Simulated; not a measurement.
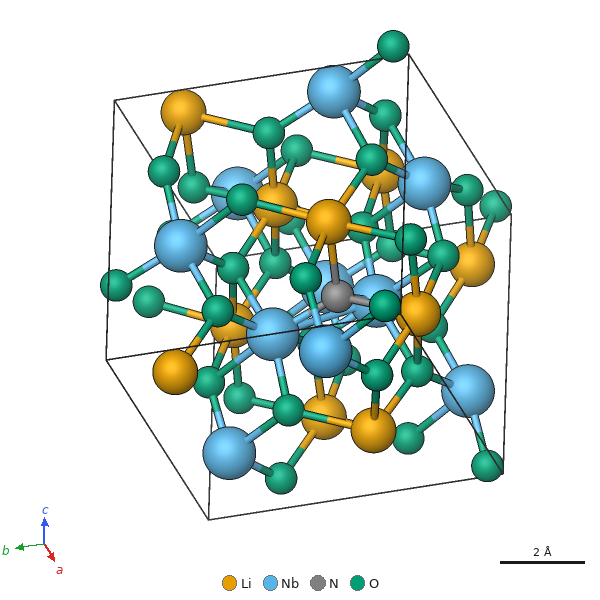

Drawn in the ball-and-stick manner and seen from a general direction. The supercell is outlined; an atom on or near a face, edge or corner is repeated at each equivalent position. The host is LiNbO3, in a cell of 40 sites, and the cell carries a charge of -1.

Which defect is modelled here, and what are its neighbours?

Answer. Nitrogen on an oxygen site (a substitutional impurity). It is bonded to two Li and two Nb (about 2.2 Å to Li, 1.9 to 2.0 Å to Nb). Not all metal-metal contacts are counted.

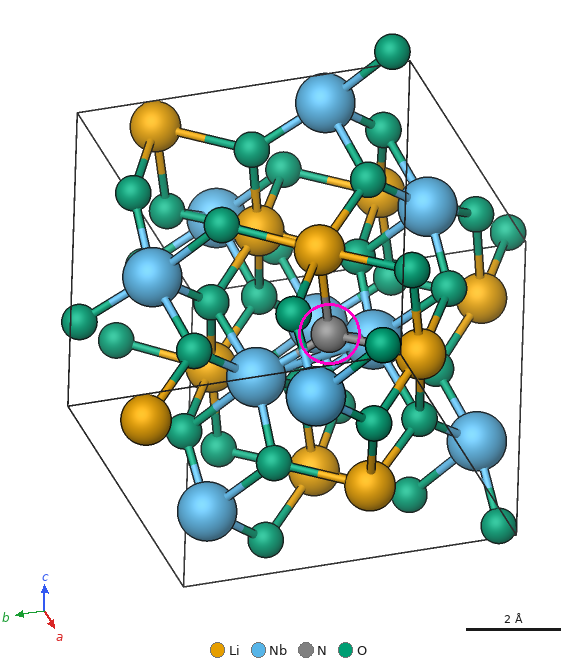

The same cell with a ring at the defect's site.

The atoms were relaxed in the host's cell with DFT PBE, scalar-relativistic, plane waves, PAW.

Timing: the PBE relaxation behind this (40 atoms in its input) took 68 s of wall time on 4 threads of Intel Xeon 6975P-C (Granite Rapids), with a peak memory of 1.8 GiB. The machine was shared, and the program was a development build.
